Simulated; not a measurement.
Input file:

```
crystal:
  lattice:
    - [4.4811983545, 0.0, 0.0]
    - [0.0, 4.4811983545, 0.0]
    - [0.0, 0.0, 2.9160926721]
  atoms:
    - { symbol: Ge, position: [0.5, 0.5, 0.5] }
    - { symbol: Ge, position: [0.0, 0.0, 0.0] }
    - { symbol: O, position: [0.807, 0.193, 0.5] }
    - { symbol: O, position: [0.693, 0.693, 0.0] }
    - { symbol: O, position: [0.193, 0.807, 0.5] }
    - { symbol: O, position: [0.307, 0.307, 0.0] }
hamiltonian:
  xc: r2scan
  pseudopotentials: { kind: paw }
  dispersion: rvv10
kpoints:
  mp_grid: { grid: [6, 6, 9] }
scf:
  occupations: { method: fermi_dirac, width: 0.05 }
output:
  forces: true
  stress: true
  eigenvalues: true
  write_density: true
  write_potential: true
  elf: true
  volumetric_format: npy
```

Run with:

```sh
dft run input.yaml --threads 2 --pin off --max-ram 5120MiB --backend cpu --events-out ev --progress --plain --runs-dir out
```

Below, planes, directions and counts refer to the conventional cell (a = 4.48 Å, b = 4.48 Å, c = 2.92 Å, α = 90.00°, β = 90.00°, γ = 90.00°).

Space group P4₂/mnm; computed pressure about −13 GPa in this cell.

Method: the program Kohn-Sham DFT of a periodic cell, r2SCAN with rVV10, built-in PAW.

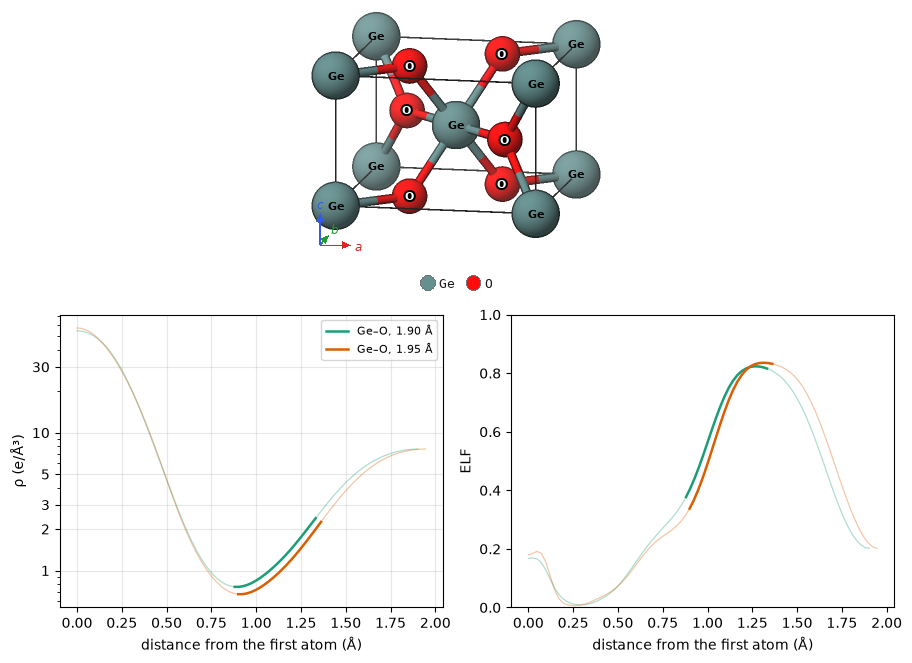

GeO$_{2}$. Valence charge density (pseudo) and ELF along straight lines between neighbouring atoms. Thin, pale parts lie inside the atomic spheres. The structure is drawn too.

The density is the valence pseudo-density of a PAW calculation; it isn't the true density close to the nuclei.

> Compare the contacts.

Ge–O (1.90 Å): the density is about 0.79 e/Å³ at the midpoint; the ELF peaks at about 0.80 in the valence shell of O, 0.6 Å from its nucleus, and is about 0.50 at the midpoint.
Ge–O (1.95 Å): the density is about 0.7 e/Å³ at the midpoint; the ELF peaks at about 0.85 in the valence shell of O, 0.6 Å from its nucleus, and is about 0.45 at the midpoint.

The run behind this (6 atoms in its input) took 11 s of wall time on 2 threads of Arm Neoverse V1, with a peak memory of 0.56 GiB. The host was shared, and the program was a development build.
